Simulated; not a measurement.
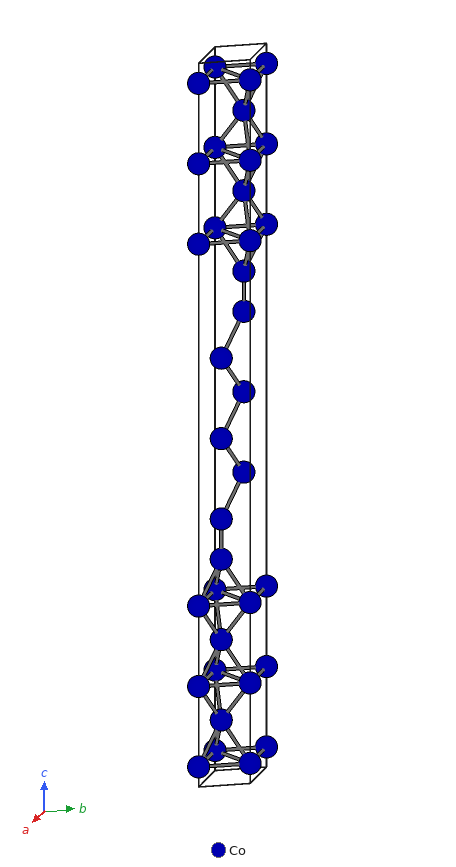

The image is a ball-and-stick drawing of a crystal, viewed slightly off an axis. The parallelepiped is the conventional unit cell. Cell: a = 2.49 Å, b = 2.49 Å, c = 36.30 Å, α = 90.00°, β = 90.00°, γ = 120.00°.

Provenance: a structure listed in the Materials Project. The cell was then strained or its atoms displaced on purpose. The program was used for an electronic-structure calculation on it.

Question: Explain the picture.

Answer: The element is cobalt. The lattice is rhombohedral (trigonal R) and the space group R-3m (No. 166). The cell holds 18 atoms. Co takes three kinds of site: 6c with twelve Co in an anticuboctahedral arrangement at about 2.5 Å; 6c with ten Co at about 2.0 to 2.5 Å; 6c with twelve Co in an anticuboctahedral arrangement at about 2.5 Å. The bonds build a three-dimensional framework.

All computed values are from DFT PBE, scalar-relativistic, plane waves, PAW. Settings: plane-wave cutoff 420 eV, k-points about 0.11 Å⁻¹ apart, Gaussian smearing of 0.15 eV, collinear spins.

Question: Which atoms carry magnetic moments in this run, and how do they order?

Answer: The state reached is ferromagnetic. Sizes: Co 1.6 to 1.7 μB; net moment 9.6 μB in the run's cell of 6 atoms.

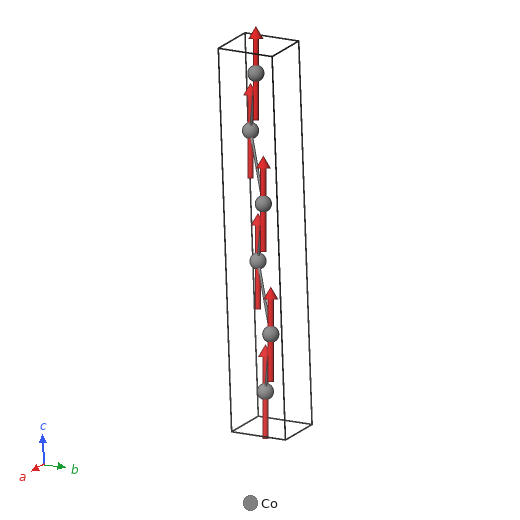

Site moments above 0.25 μB as arrows, small induced ones on non-metal atoms left out (red along the largest or up, blue against, purple across). The run's cell of 6 atoms is drawn, so axes and origin can differ from the first picture.

Question: What does the calculation say: metal or gapped?

Answer: No gap: in this calculation bands cross the Fermi level.

Question: Is this the optimised geometry for these settings?

Answer: No. The largest force is 2.50 eV/Å, on Co. The pressure is 5.4 GPa, so the cell would expand. The stress isn't hydrostatic: its largest component is 15.8 GPa in size.

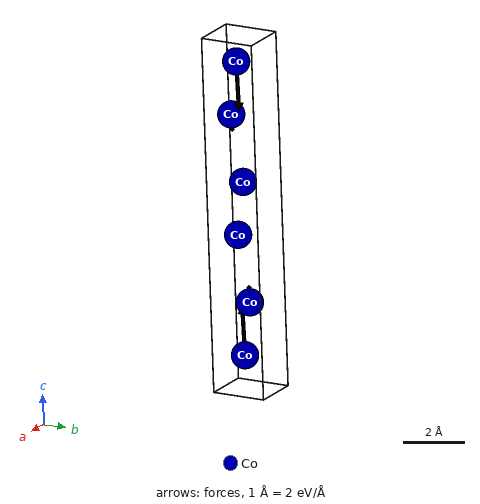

The forces as arrows. The run's cell of 6 atoms is drawn, so axes and origin can differ from the first picture.

Timing: the PBE single point behind this (6 atoms in its input) took 2.6 min of wall time on 2 threads of AMD EPYC 9R45 (Zen 5), with a peak memory of 4.3 GiB. Launch command: `dft run input.yaml --threads 2 --pin off --max-ram 5120MiB --backend cpu --events-out ev --progress --plain --runs-dir out`. The host was shared, and the program was a development build.
